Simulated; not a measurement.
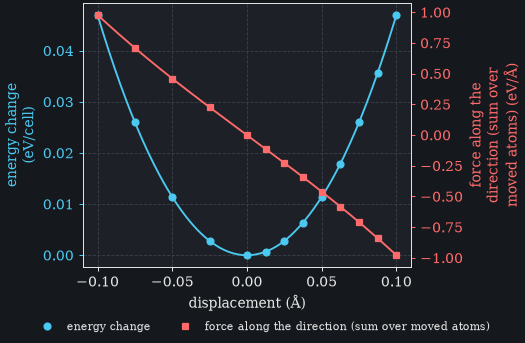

How it was computed, with an electronic-structure code: all atoms of one element of a crystal moved along a line, all else fixed, by plane-wave density functional theory with PAW datasets, free energies less that of the undisturbed cell; scalar-relativistic. Level: PBE, no spin polarisation.

wave cutoff 420 eV; k mesh 18×18×18; occupations Gaussian; smearing width 0.15 eV; k shift (0, 0, 0) (mesh steps); start as given; moved element N; direction (0, 0, −1) (Cartesian unit vector).

The given structure:
```yaml
crystal:
  lattice:
    - [0.00000, 2.17900, 2.17900]
    - [2.17900, 0.00000, 2.17900]
    - [2.17900, 2.17900, 0.00000]
  atoms:
    - { symbol: Ta, position: [0.50000, 0.50000, 0.50000] }
    - { symbol: N, position: [0.00000, 0.00000, 0.00000] }
```

**Figure.** Energy change and force along the direction (sum over moved atoms) against displacement for TaN, space group Fm-3m (No. 225).

The points at displacement −0.075, −0.025, 0.05 and 0.1 follow from computed ones by symmetry.

The energy rises on both sides of the starting structure, which is therefore the lowest of these points. The energy change is 0.0470 eV/cell at displacement −0.1000 Å and 0.0470 eV/cell at 0.1000 Å; the lowest computed point is at displacement 0.0000 Å (0.0000 eV/cell). The force along the direction (sum over moved atoms) falls from 0.98 eV/Å at displacement −0.1000 Å to −0.98 eV/Å at 0.1000 Å, and changes sign near 0.000 Å. The harmonic force constant k (E = k x²/2 near the start) is 9.01 eV/Å².

Limits of the calculation: reference crystal is not relaxed.

Time and hardware: 8 of the runs behind this (PBE single point; inputs of 2 atoms) needed 4.3 to 11 s of wall time each (median 8 s), on one thread of Intel Xeon 6975P-C (Granite Rapids) or Intel Xeon Platinum 8488C (Sapphire Rapids). Launch command: `dft run input.yaml --threads 1 --pin off --max-ram 2560MiB --backend cpu --events-out ev --progress --plain --runs-dir out`. The hosts were shared, so the times are rough. The program was a development build.
